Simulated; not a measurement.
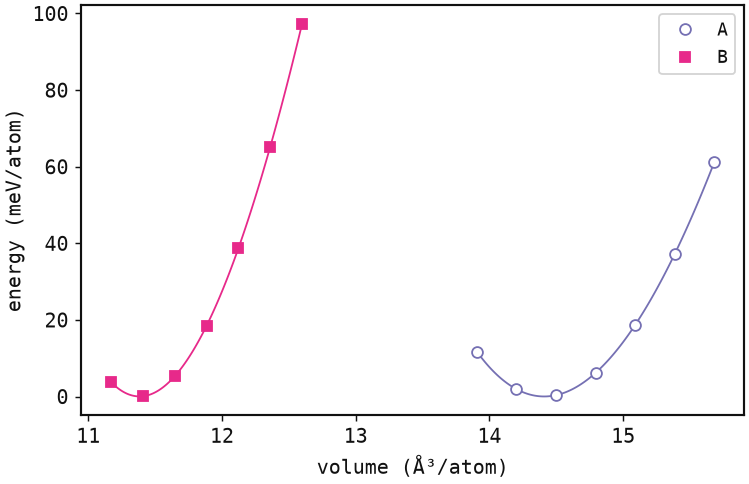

The figure compares two calculations of the energy against volume, each curve from its own zero. The first is for RuN, space group F-43m (No. 216).

The cell holds 2 atoms.

Calculation: all-electron LAPW DFT, no spin polarisation; energies at scaled volumes of the given cell, shape and fractions fixed, counted from the fit's minimum, third-order Birch-Murnaghan fit. Level: PBEsol.

k mesh 10×10×10; occupations Fermi–Dirac; smearing width 0.05 eV; potentials all electron LAPW, scalar relativistic; program settings basis error eV/atom 0.001.

In the second, Ru is replaced by Hf on all its sites, which gives HfN in the same structure. The second calculation uses k mesh 9×9×9.

### Which of A and B is the second calculation, and what did the change do?

A. The equilibrium volume rises from 11.38 to 14.41 Å³/atom (+27 %) and the bulk modulus falls from 291 to 201 GPa (−31 %).

V0 and the bulk modulus come from third-order Birch–Murnaghan fits.

Cost: of two timed runs behind this (PBEsol equation of state; inputs of 2 atoms), the shorter took 2.2 min of wall time and the longer 3.1 min, on one thread of Arm Neoverse V1 or Intel Xeon at 2.7 GHz. The hosts were shared, so the times are rough. The program was a development build.
